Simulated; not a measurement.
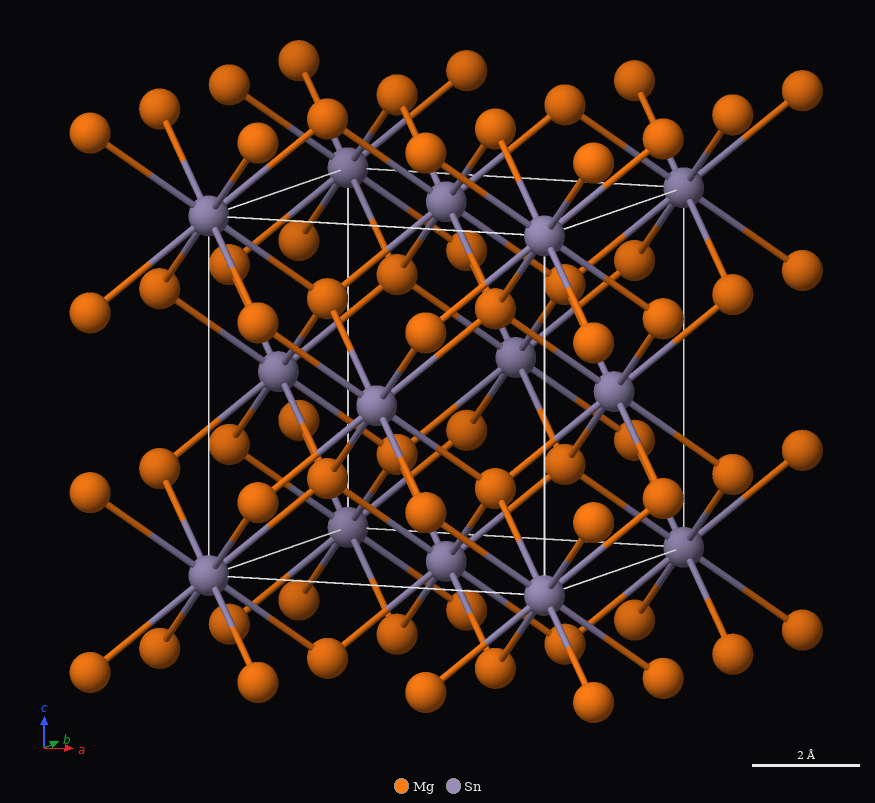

An orthographic ball-and-stick view of the structure, slightly off an axis. One conventional unit cell is framed, with atoms on its boundary repeated. Bonded atoms from the next cells complete the picture. Cell: a = 6.817 Å, b = 6.817 Å, c = 6.817 Å, α = 90.00°, β = 90.00°, γ = 90.00°.

- This is Mg₂Sn.
- It belongs to space group Fm-3m (No. 225) and has a face-centred cubic lattice.
- The structure is of the kind named antifluorite.
- With Z = 4, the cell contains 8 Mg, 4 Sn.
- Around each Mg lie four Sn in a tetrahedral arrangement at about 3.0 Å. About every Sn there are eight Mg in a cubic arrangement at about 3.0 Å.
- The bonds build a three-dimensional framework.

Starting structure: a structure as deposited in the Crystallography Open Database. Earlier steps of the study may have refined or changed the cell and positions. It was the input of a calculation with the program.

Run time: a run of the calculation behind this (3 atoms in its input, 2 SCF iterations) took 14 s on one thread of Intel Xeon Platinum 8488C (Sapphire Rapids). The host was shared, so the time is rough. The program was a development build.
